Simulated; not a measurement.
System: Ba, space group Im-3m (No. 229).

Starting cell:
```
CELL_PARAMETERS angstrom
-2.50000 2.50000 2.50000
2.50000 -2.50000 2.50000
2.50000 2.50000 -2.50000
ATOMIC_POSITIONS crystal
Ba 0.00000 0.00000 0.00000
```

How it was computed, with an electronic-structure code: biaxial strain in the xy plane and strain along z of a crystal, fractional coordinates fixed, by plane-wave density functional theory with PAW datasets, free energies less that of the undisturbed cell. Level: PBE, no spin polarisation.

```csv
setting,value
wave cutoff,420 eV
k mesh,14×14×14
occupations,Gaussian
smearing width,0.15 eV
k shift,"(0, 0, 0) (mesh steps)"
start,as given
```

Describe the result: the map of the energy change over strain zz and strain xx = yy. The grid: strain zz −0.03, −0.015, 0, 0.015, 0.03 ; strain xx = yy −0.03, −0.015, 0, 0.015, 0.03.

At the origin a neighbouring grid point lies 0.14 meV/atom lower, so the given structure isn't at the minimum of this landscape. The energy change is least, −0.14 meV/atom, at strain zz of 0.015 and strain xx = yy of 0, and largest, 18.76 meV/atom, at strain zz of −0.03 and strain xx = yy of −0.03. Near the origin the softest direction lies along strain zz, turned by about 24° so that strain xx = yy takes the opposite sign; the curvature across the valley is 7.9 times that along it.

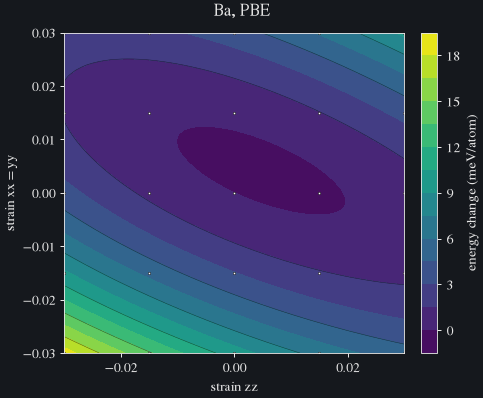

Caveats: reference crystal is not relaxed.

Cost: 24 of the runs behind this (PBE single point) took 2.8 to 9.9 s of wall time each (median 6.5 s), on one thread of Arm Neoverse V2. Launch command: `dft run input.yaml --threads 1 --pin off --max-ram 2560MiB --backend cpu --events-out ev --progress --plain --runs-dir out`. The hosts were shared with other jobs. The program was a development build.
